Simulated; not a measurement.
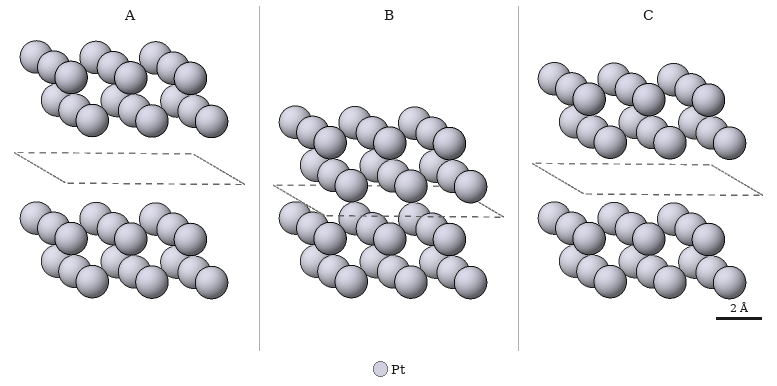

Energy scan for crystalline Pt (Im-3m), in which the crystal is pulled apart rigidly along the normal of the (0 1 1) plane of the conventional cell, at a cut between a plane of Pt below and one of Pt above, 2.21 Å apart. One cut stands in each cell, which starts 8.8 Å high; nothing is relaxed, and the dashed outline marks the cut. A spheres-only model of the layers on both sides of the cut, seen from the side, nearly along the cut plane.

The calculation used DFT PBEsol, scalar-relativistic, plane waves, PAW. Settings: plane-wave cutoff 420 eV; k-point mesh 23 × 23 × 7; occupations gaussian; smearing width 0.15 eV; no spin polarisation. Energies (free energies at the smearing named) are counted from the relaxed crystal.

### Rank the frames from lowest to highest energy.

Lowest first: B (the opening 0.00 Å, 0.000 J/m²), C (the opening 2.00 Å, 3.365 J/m²), A (the opening 3.00 Å, 3.571 J/m²). Over the whole scan: at the widest opening, 3.00 Å, the energy has risen by 3.571 J/m², and it is still rising, so the work of separation is somewhat larger. The steepest rise lies between 0.50 Å and 1.00 Å, with a mean traction of about 25 GPa.

Time and hardware: 5 of the runs behind this (PBEsol single point; inputs of 4 atoms) took 27 to 42 s of wall time each (median 31 s), on 2 threads of Arm Neoverse V2. Launch command: `dft run input.yaml --threads 2 --pin off --max-ram 5120MiB --backend cpu --events-out ev --progress --plain --runs-dir out`. The hosts were shared, and the program was a development build.
